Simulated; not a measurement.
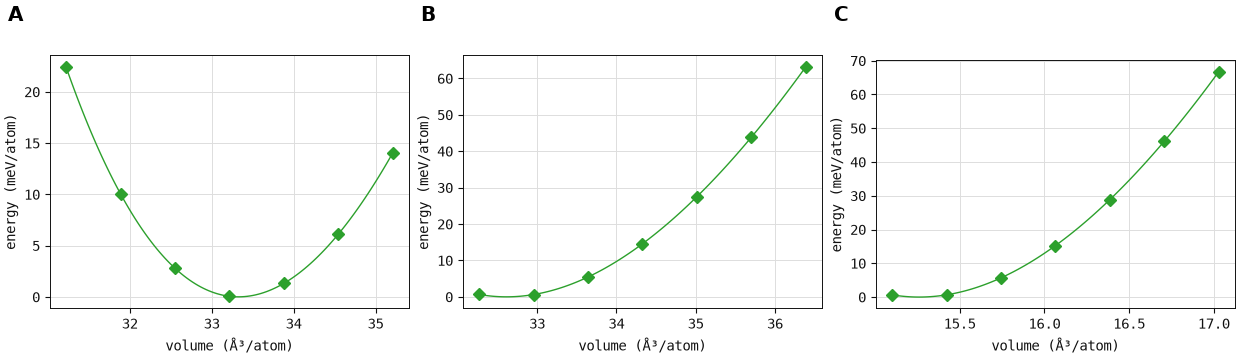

Each panel shows the energy against volume for one of these solids: Bi, P2_1/m (No. 11); HgTe, F-43m (No. 216); TiAl, Pm-3m (No. 221).

Calculation: plane-wave DFT, no spin polarisation; energies at scaled volumes of the given cell, shape and fractions fixed, counted from the fit's minimum, third-order Birch-Murnaghan fit. Level: LDA.

### Match the panels to the solids.

A is HgTe (energy from 0.06 meV/atom to 22.43 meV/atom, V0 33.33 Å³/atom, B0 47.3 GPa); B is Bi (energy from 0.63 meV/atom to 63.15 meV/atom, V0 32.61 Å³/atom, B0 57 GPa); C is TiAl (energy from 0.66 meV/atom to 66.73 meV/atom, V0 15.26 Å³/atom, B0 126 GPa).

For Bi, limits of the calculation: spin-orbit coupling left out, heavy elements; shape and atomic fractions are frozen while scaling, which makes layered, chain and framework solids too stiff.

For HgTe, limits of the calculation: spin-orbit coupling left out, heavy elements.

Cost: 3 timed runs behind this (LDA equation of state; inputs of 2 to 4 atoms) took 5.5 to 88 s of wall time each, on 2 threads of Arm Neoverse V1 or Intel Xeon 6975P-C (Granite Rapids). The hosts were shared, and the program was a development build.
